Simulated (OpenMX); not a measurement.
# Energy of Os along an even scaling of the cell

System: Os (P6₃/mmc, 2 atoms in the cell).
Method: Kohn-Sham DFT of a periodic cell, PBE, OpenMX 2013 PBE set, no spin polarisation (OpenMX 3.8.5).

The 7 runs differ only in the geometry, by an even scaling of the cell at fixed fractional positions. The structure derives from an entry of the Crystallography Open Database.

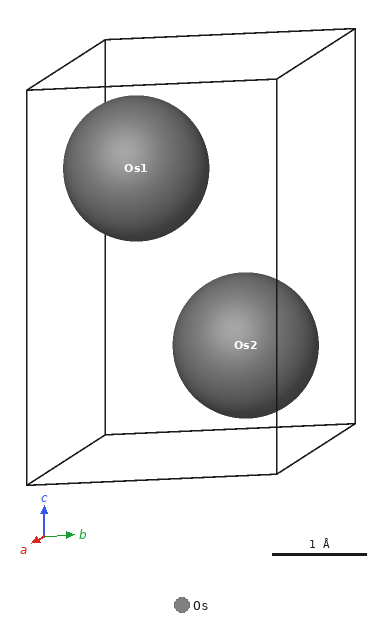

Figure 1. The structure of run 4 (spheres-only view of the cell of the calculation, seen slightly off an axis; atoms are numbered from 1 in the order of the input).

### Input of run 4
```
System.CurrrentDirectory             ./
System.Name                          Os
DATA.PATH                            ./DFT_DATA13
level.of.stdout                      1
level.of.fileout                     0
Species.Number                       1
<Definition.of.Atomic.Species
  Os  Os7.0-s3p2d2f1         Os_PBE13
Definition.of.Atomic.Species>

Atoms.Number                         2
Atoms.SpeciesAndCoordinates.Unit     FRAC
<Atoms.SpeciesAndCoordinates
    1  Os    0.6666666667    0.3333333333    0.7500000000   7.000  7.000
    2  Os    0.3333333333    0.6666666667    0.2500000000   7.000  7.000
Atoms.SpeciesAndCoordinates>

Atoms.UnitVectors.Unit               Ang
<Atoms.UnitVectors
     2.7341000000    0.0000000000    0.0000000000
    -1.3670500000    2.3678000565    0.0000000000
     0.0000000000    0.0000000000    4.3197000000
Atoms.UnitVectors>

scf.XcType                           GGA-PBE
scf.SpinPolarization                 off
scf.ElectronicTemperature            580.226
scf.energycutoff                     400.0
scf.maxIter                          100
scf.EigenvalueSolver                 band
scf.Kgrid                            11 11 7
scf.Mixing.Type                      rmm-diisk
scf.Init.Mixing.Weight               0.05
scf.Min.Mixing.Weight                0.001
scf.Max.Mixing.Weight                0.3
scf.Mixing.History                   25
scf.Mixing.StartPulay                8
scf.criterion                        1.0e-8
scf.stress.tensor                    on
MD.Type                              nomd
```

Command:
```bash
openmx Os.dat -nt 1 > Os.std
```

Lattice vectors (Å) and fractional positions of run 4:
```
   2.734100    0.000000    0.000000
  -1.367050    2.367800    0.000000
   0.000000    0.000000    4.319700
Os  0.666667  0.333333  0.750000
Os  0.333333  0.666667  0.250000
```

Run 6 has the same physical settings and fractional positions; its lattice vectors (Å) are:
```
   2.770079    0.000000    0.000000
  -1.385040    2.398959    0.000000
   0.000000    0.000000    4.376545
```

### Results, with one run withheld

```csv
run,volume per atom (Å³),"free energy per atom, from the lowest run given (meV)"
1,13.143,152.46
2,13.423,86.88
3,13.703,40.80
4,13.982,12.39
5,14.262,0.00
6,14.542,?
7,14.821,15.61
```

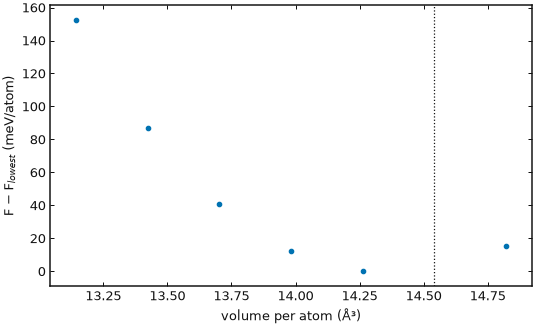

Figure 2. Free energy per atom of the runs given; the dotted line marks run 6.

What should run 6 give?

A cubic polynomial in V^(−2/3) (the Birch–Murnaghan form), fitted to the 6 runs given, misses them by at most 0.13 meV per atom. With x = V^(−2/3) − 0.17322 Å⁻², it reads F = 21.811 + 11427 x + 1.4348e+06 x² + 2.4682e+06 x³ (meV per atom). At run 6 it gives 1.45 meV per atom, and the run itself gives 1.53. The fit has its minimum at 14.369 Å³ per atom, where V d²F/dV² gives 399 GPa. Cell shape and fractional positions are held, so this is the stiffness under even scaling; the relaxed bulk modulus wasn't computed.

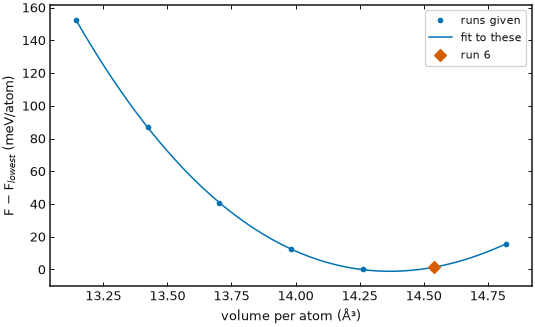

Figure 3. The fit and the withheld run.

### Some lines of the output (run 6)
```
[...]
  Cell_Volume =    196.264998145474 (Bohr^3)
        Total energy (Hartree) at MD = 1
   kloop=0
   kloop=1
   kloop=423
```

Notes: Spin–orbit coupling is left out, which matters for Os. With a small basis of atomic orbitals these values can differ much from converged plane-wave results.

Run times: 7 timed runs behind this (PBE single point; inputs of 2 atoms) took 5.3 to 11 min of wall time each (median 6.9 min), on one thread of Intel Xeon 6975P-C (Granite Rapids) or Intel Xeon Platinum 8488C (Sapphire Rapids). The hosts were shared with other jobs.
